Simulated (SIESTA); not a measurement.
# A series of single points on TaS$_{2}$

System: TaS$_{2}$ (3 atoms in the cell).
Method: Kohn-Sham DFT of a periodic cell, LDA-PZ, PseudoDojo 0.4 standard NC, numerical atomic orbitals, no spin polarisation (SIESTA 5.4.2).

The 7 runs differ only in the geometry, by an even scaling of the cell at fixed fractional positions. The structure derives from an entry of the Crystallography Open Database.

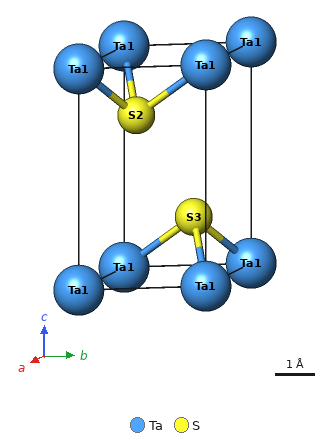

Figure 1. The structure of run 4 (ball-and-stick view of the cell of the calculation, seen slightly off an axis; atoms are numbered from 1 in the order of the input).

### Input of run 4
```
SystemName                      TaS2
SystemLabel                     TaS2
NumberOfSpecies                 2
NumberOfAtoms                   3
%block ChemicalSpeciesLabel
  1  73 Ta
  2  16 S
%endblock ChemicalSpeciesLabel

LatticeConstant                 1.0 Ang
%block LatticeVectors
     3.3500000000     0.0000000000     0.0000000000
    -1.6750000000     2.9011851027     0.0000000000
     0.0000000000     0.0000000000     5.8600000000
%endblock LatticeVectors
AtomicCoordinatesFormat         Fractional
%block AtomicCoordinatesAndAtomicSpecies
     0.0000000000     0.0000000000     0.0000000000  1  Ta
     0.6666666667     0.3333333333     0.7500000000  2  S
     0.3333333333     0.6666666667     0.2500000000  2  S
%endblock AtomicCoordinatesAndAtomicSpecies

%block kgrid.MonkhorstPack
    9   0   0  0.0
    0   9   0  0.0
    0   0   5  0.0
%endblock kgrid.MonkhorstPack
XC.Functional                   LDA
XC.Authors                      PZ
PAO.BasisSize                   DZP
PAO.EnergyShift                 0.002 Ry
Mesh.Cutoff                     800 Ry
OccupationFunction              FD
ElectronicTemperature           0.05 eV
MaxSCFIterations                120
SCF.MustConverge                false
SCF.Mixer.Method                Pulay
SCF.Mixer.Weight                0.25
SCF.Mixer.History               8
SCF.DM.Tolerance                5.0e-05
SCF.H.Tolerance                 1.0e-03 eV
WriteForces                     true
Charge.Mulliken                 end
```

Command:
```bash
siesta TaS2.fdf > TaS2.out 2>&1
```

Run 5 differs from it as follows:
```diff
-     3.3500000000     0.0000000000     0.0000000000
-    -1.6750000000     2.9011851027     0.0000000000
-     0.0000000000     0.0000000000     5.8600000000
+     3.3721860770     0.0000000000     0.0000000000
+    -1.6860930385     2.9203988090     0.0000000000
+     0.0000000000     0.0000000000     5.8988090780
```

### Results, with one run withheld

```csv
run,volume per atom (Å³),"free energy per atom, from the lowest run given (meV)",pressure (GPa)
1,17.845,52.37,12.94
2,18.225,26.40,9.03
3,18.605,9.23,5.51
4,18.984,0.00,2.33
5,19.364,?,?
6,19.744,2.29,−3.11
7,20.123,12.44,−5.43
```

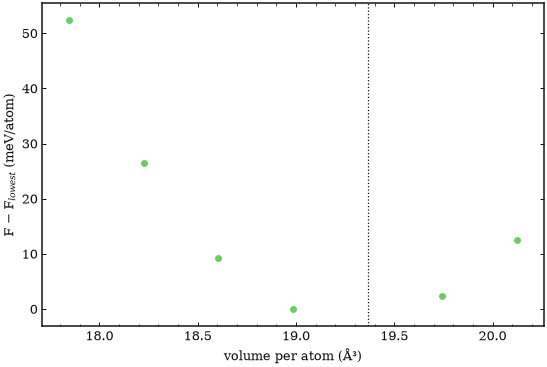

Figure 2. Free energy per atom of the runs given; the dotted line marks run 5.

Fit the runs given and predict run 5.

A cubic polynomial in V^(−2/3) (the Birch–Murnaghan form), fitted to the 6 runs given, misses them by at most 0.01 meV per atom. With x = V^(−2/3) − 0.14097 Å⁻², it reads F = 1.5375 + 3849.3 x + 9.9172e+05 x² + 7.6892e+05 x³ (meV per atom). At run 5 it gives −2.08 meV per atom, and the run itself gives −2.07. The slope of the fit gives a pressure −dF/dV of −0.53 GPa there, and the run prints −0.54 GPa. The fit has its minimum at 19.291 Å³ per atom, where V d²F/dV² gives 141 GPa. Cell shape and fractional positions are held, so this is the stiffness under even scaling; the relaxed bulk modulus wasn't computed and can be far lower in a crystal of layers, chains or molecules like this one.

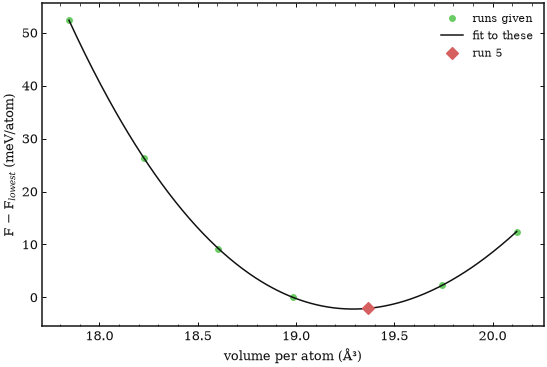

Figure 3. The fit and the withheld run.

### Some lines of the output (run 5)
```
[...]
outcell: Cell volume (Ang**3)        :     58.0922
stepf: Fermi-Dirac step function
siesta: Etot    =     -2372.021428
siesta: FreeEng =     -2372.028222
        iscf     Eharris(eV)        E_KS(eV)     FreeEng(eV)     dDmax    Ef(eV) dHmax(eV)
siesta: E_KS(eV) =            -2377.2604
siesta: E_KS - E_eggbox =     -2377.2604
siesta: Etot    =     -2377.260418
siesta: FreeEng =     -2377.276607
siesta:         Fermi =      -4.929187
siesta: Cell volume =         58.092228 Ang**3
    Orbital volume contribution        =           2.680469 eV
```

Notes on the run: xc_check: WARNING: Pseudopotential generated with LDA PW92 functional. Spin–orbit coupling is left out, which matters for Ta. The cell holds an odd number of electrons but the run has no spin polarisation, so it comes out as a metal. With a small basis of atomic orbitals these values can differ much from converged plane-wave results.

Time and hardware: 7 timed runs behind this (LDA-PZ single point; inputs of 3 atoms) took 50 to 61 s of wall time each (median 56 s), on one thread of Arm Neoverse V1. The hosts were shared with other jobs, which can slow a run.
